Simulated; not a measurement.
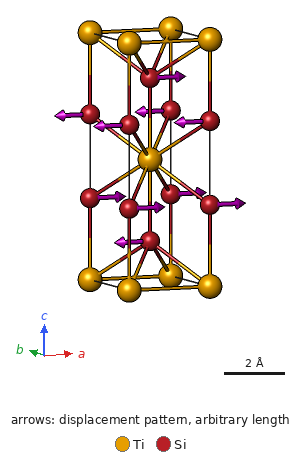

One vibrational mode of crystalline TiSi2 at the zone centre. The purple arrows are the displacements of the atoms (eigenvector over the root of the mass), of arbitrary overall length and sign. A ball-and-stick model of the conventional cell (2 times the calculation's cell), seen slightly off an axis. Lengths and directions refer to the drawn axes.

These are results of an electronic-structure code, DFT PBEsol, scalar-relativistic, plane waves, PAW, not measurements.

Input
```yaml
crystal:
  lattice:
    - [-1.4670367768, 1.6943352539, 4.1674685307]
    - [1.4670367768, -1.6943352539, 4.1674685307]
    - [1.4670367768, 1.6943352539, -4.1674685307]
  atoms:
    - { symbol: Ti, position: [0.0, 0.0, 0.0] }
    - { symbol: Si, position: [0.3303789149, 0.3303789149, 0.0] }
    - { symbol: Si, position: [0.6696210851, 0.6696210851, 0.0] }
basis:
  ecutwfc: 420
kpoints:
  mp_grid: { grid: [22, 22, 22] }
hamiltonian:
  xc: pbesol
scf:
  occupations: { method: gaussian, width: 0.15 }
output:
  eigenvalues: true
phonons:
  method: fd
  supercell: [1, 1, 1]
  amplitude: 0.02
  eigenvectors: true
  dielectric: false
```

Command:
```bash
dft run input.yaml --threads 2 --pin off --max-ram 5120MiB --backend cpu --events-out ev --progress --plain --runs-dir out
```

> Give the symmetry, activity and frequency of this mode.

This is the B₂g mode at 221 cm⁻¹, the lowest optical level, Raman-active by symmetry. The Ti atoms stay at rest; all motion is along a; atoms of one kind move against one another, with no net shift of their sublattice.

Run time: the PBEsol phonon run behind this took 6.6 min (wall time) on 2 threads of Arm Neoverse V2, with a peak memory of 2.3 GiB. The host was shared, so the time is rough. The program was a development build.
